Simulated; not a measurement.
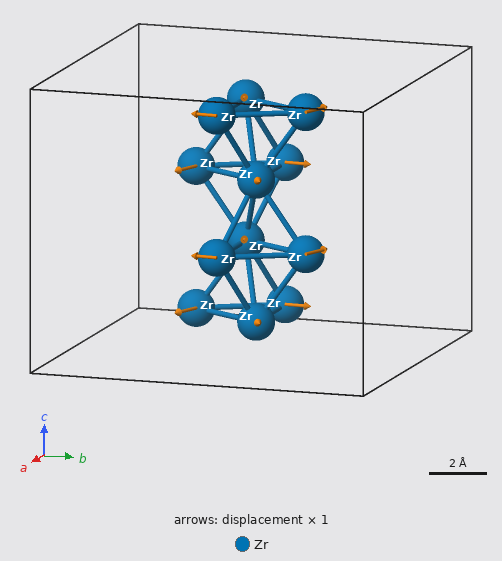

This is a relaxation of a wire of composition Zr. The starting structure is drawn; orange arrows show the displacements (the part carried along by the change of the cell is left out), at their true length.

Style: ball-and-stick. Shown: the 2 repeat of the cell, with the vacuum cut short, slightly off an axis.

Case: wire along [0 0 1], 6 atoms a period.

Computed with DFT PBE, scalar-relativistic, plane waves, PAW. Settings: plane-wave cutoff 420 eV; k-point mesh 1 × 1 × 7; occupations gaussian; smearing width 0.05 eV; no spin polarisation; cell relaxed at fixed a, b, alpha, beta, gamma; force threshold 0.02 eV/Å; at most 45 steps.

Question: Describe the change and its energy.

Answer: The largest moves relative to the structure's centre, 1.23 Å, are those of Zr atoms. Along the periodic axis the drawn cell goes c 10.338 → 6.201 Å (−40.0 %). Some distances before and after: Zr–Zr 5.169 → 3.100 Å, Zr–Zr 3.233 → 5.028 Å, Zr–Zr 4.540 → 2.853 Å, Zr–Zr 3.233 → 3.568 Å. New near contacts form: Zr–Zr (4.54 → 2.85 Å), Zr–Zr (5.17 → 3.10 Å). Near contacts open: Zr–Zr (3.23 → 5.03 Å). Bond angles that change, for instance: Zr–Zr–Zr 60.9° → 116.5°, Zr–Zr–Zr 108.3° → 60.5°, Zr–Zr–Zr 108.3° → 63.3°. After 24 accepted moves (29 points after the start) the energy has fallen by 5.415 eV per cell of the calculation. The largest force component goes from 2.7 to 0.013 eV/Å. The line search rejected the trial steps at points 10, 11, 16, 26 of the run, counted from 0. At 1 point the geometry stayed and the basis and grid were re-selected for the new cell (energy shift of 1.7 meV per cell of the calculation at most each time).

Limits of the set-up: the k-point mesh may be coarse for a cell with partly filled bands.

The PBE cell relaxation behind this (6 atoms in its input) took 2.2 min on 4 threads of Intel Xeon 6975P-C (Granite Rapids), with a peak memory of 1.5 GiB. The command was `dft run input.yaml --threads 4 --pin off --max-ram 9216MiB --backend cpu --events-out ev --progress --plain --runs-dir out`. The host was shared, and the program was a development build.
